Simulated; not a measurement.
System: BaS.

```cif
data_structure
_symmetry_space_group_name_H-M 'P 1'
_symmetry_Int_Tables_number 1
_cell_length_a 6.3929
_cell_length_b 6.3929
_cell_length_c 6.3929
_cell_angle_alpha 90.000
_cell_angle_beta 90.000
_cell_angle_gamma 90.000
_cell_volume 261.27
loop_
_atom_site_label
_atom_site_type_symbol
_atom_site_fract_x
_atom_site_fract_y
_atom_site_fract_z
_atom_site_occupancy
Ba1 Ba 0.00000 0.00000 0.00000 1
Ba2 Ba 0.50000 0.50000 0.00000 1
Ba3 Ba 0.50000 0.00000 0.50000 1
Ba4 Ba 0.00000 0.50000 0.50000 1
S1 S 0.50000 0.00000 0.00000 1
S2 S 0.00000 0.50000 0.00000 1
S3 S 0.00000 0.00000 0.50000 1
S4 S 0.50000 0.50000 0.50000 1
```

Space group Fm-3m; a cell that goes back to a database of computed crystals (as listed there, or changed since), not necessarily the ambient phase; started from the database structure prototype, which need not be the ambient phase.

All numbers below come from DFT, r2SCAN+rVV10, plane waves, PAW.

Question: Predict the valence pseudo-density and electron localisation function between the atoms.

Answer: Ba–S (3.20 Å): ρ is about 0.15 e/Å³ halfway; the ELF peaks at about 0.85 in the valence shell of S, 0.9 Å from its nucleus, and drops to about 0.10 between the two atoms: an ionic contact with no shared pair.

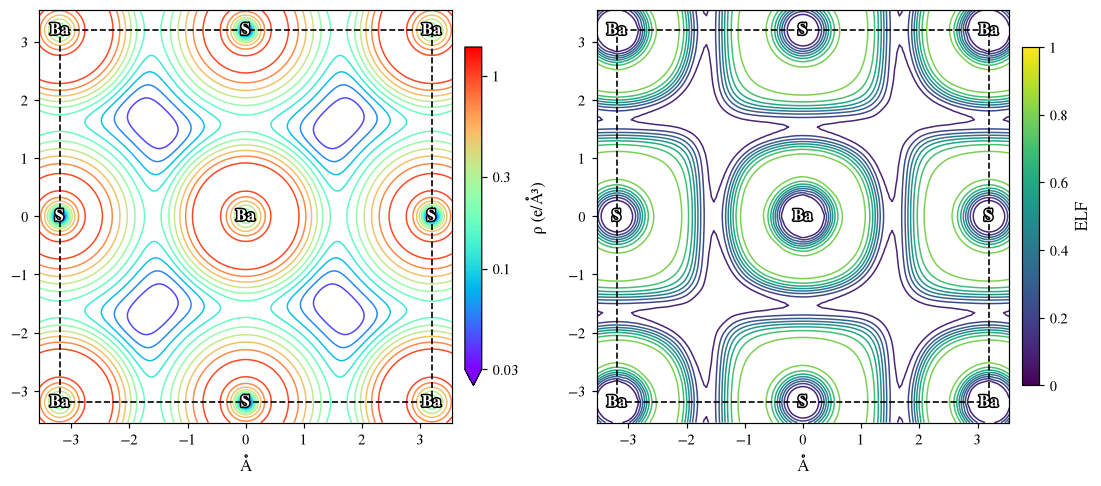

Computed valence pseudo-density and electron localisation function on the (010) plane of the conventional cell, in this order. 

Timing: the r2SCAN+rVV10 single point behind this (2 atoms in its input) took 4.3 s on 2 threads of AMD EPYC 7R13 (Zen 3), with a peak memory of 0.85 GiB. The command was `dft run input.yaml --threads 2 --pin off --max-ram 20275MiB --backend cpu --events-out ev --progress --plain --runs-dir out`. The host was shared with other jobs. The program was a development build.
